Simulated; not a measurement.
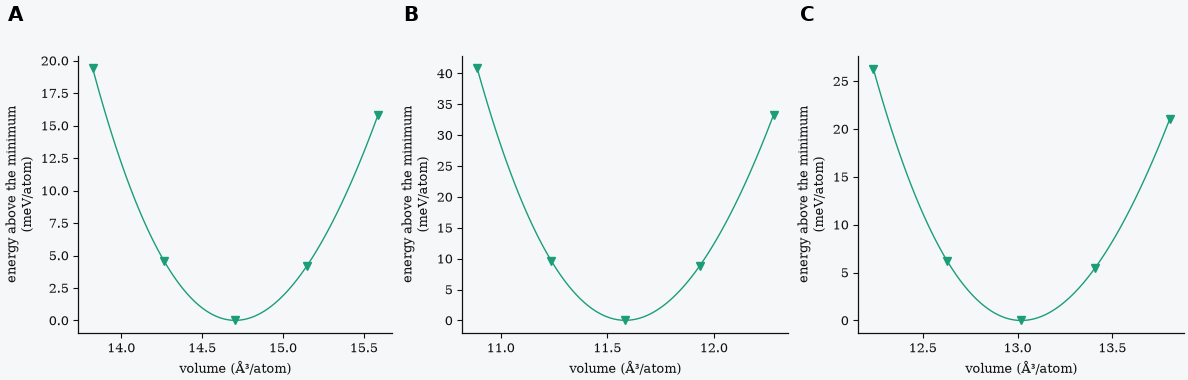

Each panel shows the energy above the minimum against volume for one of these solids: Al₃Cu, Pm-3m (No. 221); HfN, Fm-3m (No. 225); Si₂Ni, Fm-3m (No. 225).

Method: third-order Birch-Murnaghan fit to density functional energies at scaled volumes of the given relaxed cell, shape and atoms relaxed at each volume (as far as symmetry leaves them free); energies count from the fitted minimum; plane waves with PAW datasets, Γ-centred k mesh. Level: r2SCAN, no spin polarisation.

Match the panels to the solids.

A is Al₃Cu (energy above the minimum from 0.0 meV/atom to 19.4 meV/atom, V0 14.7 Å³/atom, B0 106 GPa); B is HfN (energy above the minimum from 0.0 meV/atom to 40.8 meV/atom, V0 11.58 Å³/atom, B0 282 GPa); C is Si₂Ni (energy above the minimum from 0.0 meV/atom to 26.3 meV/atom, V0 13.02 Å³/atom, B0 160 GPa).

For HfN, limits of the calculation: no spin polarisation, a magnetic state may lie lower.

For Si₂Ni, limits of the calculation: no spin polarisation, a magnetic state may lie lower.

Wall times with 2 to 4 atoms in the input, where recorded: r2SCAN single point (12 runs), 5 to 27 s each; r2SCAN cell relaxation (3 runs), 24 s to 1.9 min each. They ran on one thread of various AMD EPYC and Intel Xeon processors. Each time covers all that its run computed. The hosts were shared with other jobs. The program was a development build.
